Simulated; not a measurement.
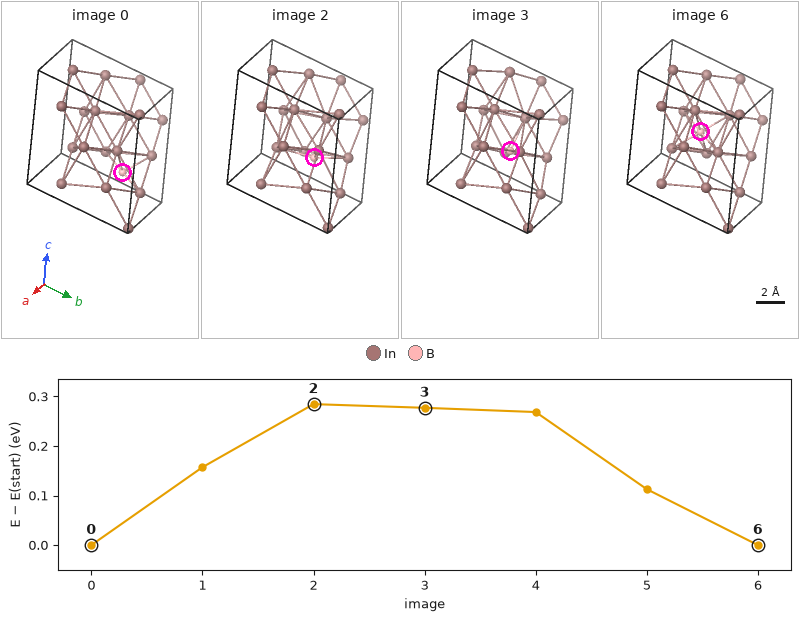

A nudged-elastic-band calculation for a defect cell of composition In16B (17 atoms in the cell). Images are numbered from 0 (start) to 6 (end). Style: ball-and-stick. Shown: the simulation cell (origin moved), slightly off an axis. The moving atom is ringed, with any periodic copies. Bonds to atoms that aren't drawn are left out.

Method: DFT PBE, scalar-relativistic, plane waves, PAW. Run with plane-wave cutoff 420 eV; k-point mesh 4 × 4 × 4; Gaussian smearing 0.1 eV; 5 movable images; climbing image.

Question: Describe the mechanism and the energy profile.

Answer: The B atom travels furthest, 3.35 Å from end to end, along [0 −1 1], on a straight line. At the highest image its nearest neighbour (In) is 2.28 Å away, against 2.46 Å at the start, and the surrounding atoms stand up to 0.48 Å off the mean of their end positions. The barrier is about 0.285 eV in both directions, with image 2 at the top; the ends have the same energy. The band is converged.

Limits of the set-up: the periodic images lie only 8.3 Å apart, so the values are limited by the cell's size.

The run took 37 min on 4 threads of Arm Neoverse V2, on a shared host, peak memory 5.7 GiB.
